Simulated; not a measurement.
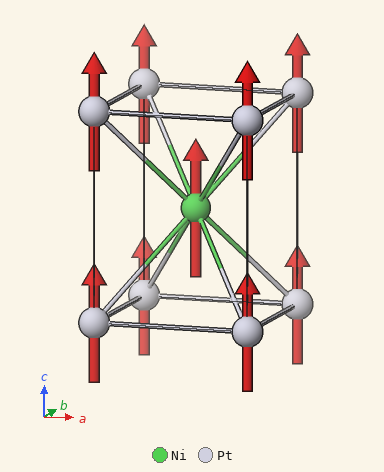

Structure drawing (ball-and-stick), viewed slightly off an axis. The lines enclose the simulation cell; boundary atoms appear with their images. Arrows are the site magnetic moments above 0.25 μB; longer means larger, and red and blue are up and down (without spin-orbit coupling the axis itself is arbitrary).

This is the state reached for NiPt. Method used: DFT PBE, scalar-relativistic, plane waves, PAW. It ran with cutoff 420 eV, a 20×20×16 k-point grid, Gaussian smearing of 0.1 eV, collinear spins.

Characterise the magnetic order.

Answer. Ferromagnetic (within this cell). Site moments: 1 Ni +0.8 μB and 1 Pt +0.4 μB. The net spin moment of the whole cell is 1.1 μB.

The model was built from a structure listed in the Materials Project. The final geometry of a relaxation with the program, DFT PBE, scalar-relativistic, plane waves, PAW is shown.

The PBE cell relaxation behind this (2 atoms in its input) took 2.4 min on one thread of Intel Xeon 6975P-C (Granite Rapids), with a peak memory of 0.86 GiB. The host was shared with other jobs. The program was a development build.
